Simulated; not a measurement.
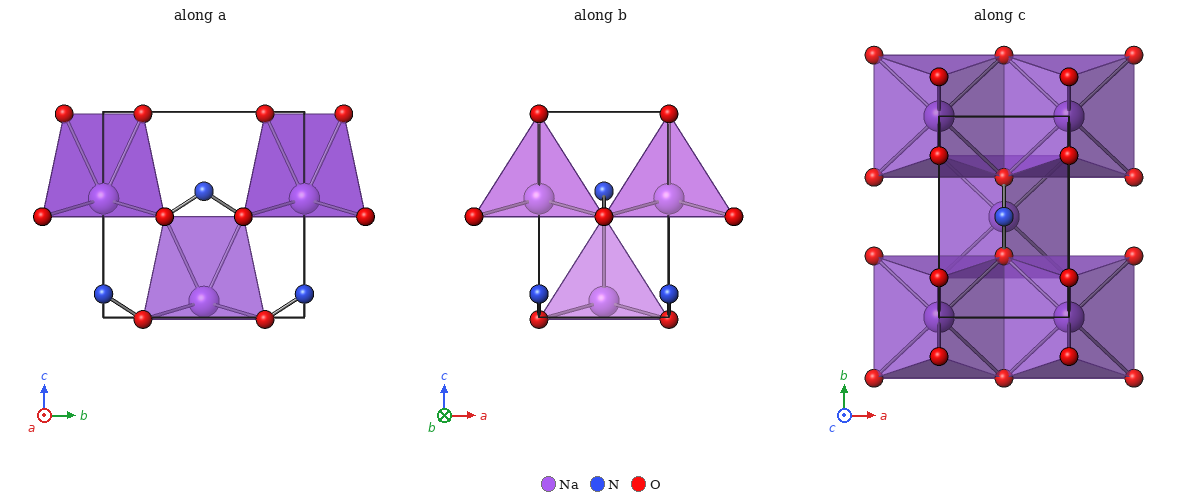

We look at a polyhedral model of the crystal along the a axis, along the b axis and along the c axis. Atoms at the boundary of the conventional unit cell (the box) are drawn once for each face, edge or corner they touch. Some atoms of the next cells are drawn as well.

Cell constants: a = 3.49 Å, b = 5.39 Å, c = 5.51 Å, α = 90.00°, β = 90.00°, γ = 90.00°.

The composition is NaNO₂.

**To which lattice type does it belong?**

Body-centred orthorhombic.

**What is the Hermann-Mauguin symbol of the space group?**

Imm2 (No. 44), with Na on 2a, N on 2a and O on 4d.

Origin of the cell: a structure as deposited in the Crystallography Open Database. Earlier steps of the study may have refined or changed the cell and positions. It was the input of a calculation with the program.

Time and hardware: the PBE single point behind this (4 atoms in its input) took 1.3 s (wall time) on 4 threads (processor not recorded). The program was a development build.
